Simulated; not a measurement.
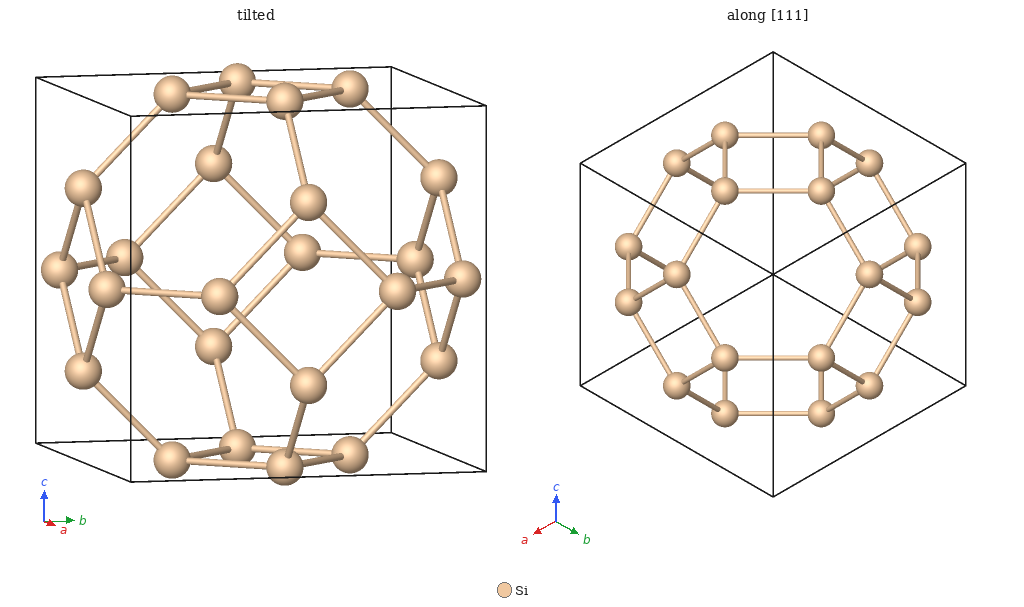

A ball-and-stick picture of a crystal structure, seen slightly off an axis and along [111]. The box is the conventional unit cell; atoms on or close to its faces, edges and corners are drawn wherever they repeat. Cell: a = 6.672 Å, b = 6.672 Å, c = 6.672 Å, α = 90.00°, β = 90.00°, γ = 90.00°.

The element is silicon. Its lattice is body-centred cubic, its space group Im-3m (No. 229). The cell holds twelve atoms. The coordination shell of Si holds four Si at about 2.4 Å. The bonds build a three-dimensional framework.

The initial geometry was a structure listed in the Materials Project. Earlier steps of the study may have refined or changed the cell and positions. It was the input of a calculation with the program.

Time and hardware: the r2SCAN single point behind this (6 atoms in its input) needed 3.8 s on one thread (processor not recorded). The program was a development build.
